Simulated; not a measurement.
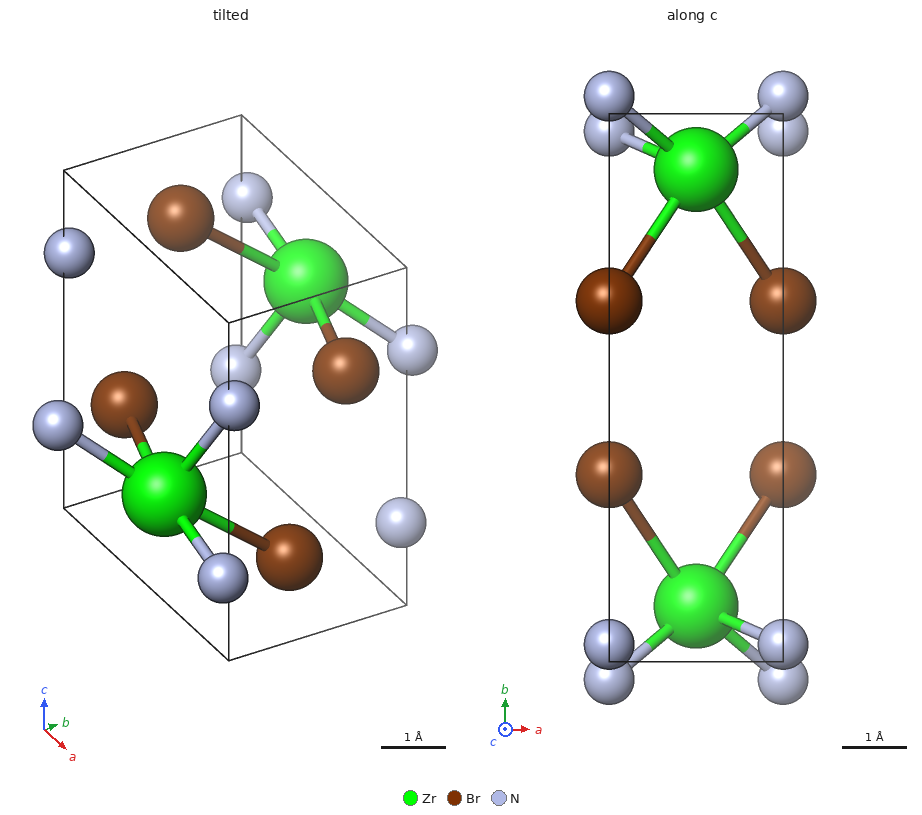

The figure gives a ball-and-stick picture of the atoms, viewed slightly off an axis and along the c axis. The wireframe shows the conventional unit cell.

ZrBrN, space group P2/c (No. 13), a = 3.612 Å, b = 8.698 Å, c = 5.370 Å, α = 90.00°, β = 130.20°, γ = 90.00°. The model was built from a structure based on an entry of the Crystallography Open Database. The cell was then strained or its atoms displaced on purpose. A calculation with the program used it as input.

This one geometry was computed with an electronic-structure code (DFT, plane waves, PAW) at three levels of theory: HSE06, r2SCAN and PBE.

Which level gives the highest pressure at this volume, and what does that say about its equilibrium volume?

Highest: PBE (1.9 GPa), which points to the largest equilibrium volume. Lowest, with the smallest volume: HSE06 (-0.1 GPa). Levels within 0.5 GPa of each other can't be told apart.

How does the band gap change with the level of theory?

PBE: a gap of 1.75 eV, direct; r2SCAN: a gap of 2.15 eV, direct; HSE06: a gap of 2.80 eV, direct.

Collect the results in a table.

| level | cutoff (eV) | k-mesh of the run's cell | gap (eV) | pressure (GPa) |
| --- | --- | --- | --- | --- |
| HSE06 | 420 | 4×4×2 | 2.80 | -0.1 |
| r2SCAN | 500 | 8×6×4 | 2.15 | 0.9 |
| PBE | 420 | 8×6×4 | 1.75 | 1.9 |

Gaps are taken on the k-mesh, the band path or extra points of each run.

Wall-clock times with 6 atoms in the input: PBE single point, 14 s; r2SCAN single point, 26 s; HSE06 single point, 2.7 min. They ran on 4 threads of Intel Xeon at 2.5 GHz (Skylake/Cascade Lake). The times give a sense of scale, and aren't a controlled comparison. The hosts were shared, so the times are rough. The program was a development build.
